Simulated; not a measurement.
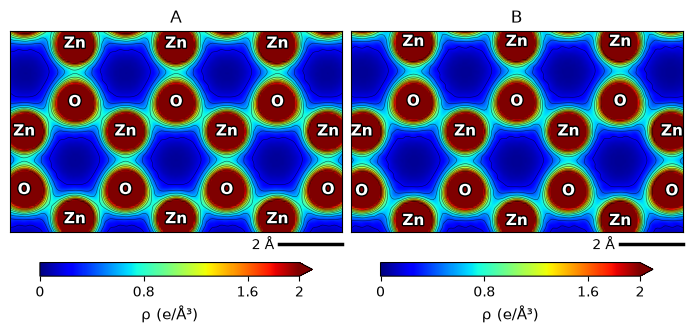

ZnO. The valence charge density (pseudo) of two cells that differ in size, on the (001) plane of each (indices in the axes of the calculation cell), at one length scale and on one colour scale: B has 16.7 Å³ an atom and A 15.7.

All numbers below come from Kohn-Sham DFT of a periodic cell, PBEsol, built-in PAW.

What changes from the larger cell to the smaller?

From the larger cell to the smaller, the shortest Zn–O contact goes from 1.90 to 1.86 Å, and the density at its midpoint from 0.72 to 0.79 e/Å³; the pressure goes from −4.5 to 1.3 GPa.

Of two timed runs behind this (inputs of 4 atoms), the shorter took 2.8 s of wall time and the longer 7.1 s, on one thread of Intel Xeon at 2.3 GHz. The hosts were shared, so the times are rough. The program was a development build.
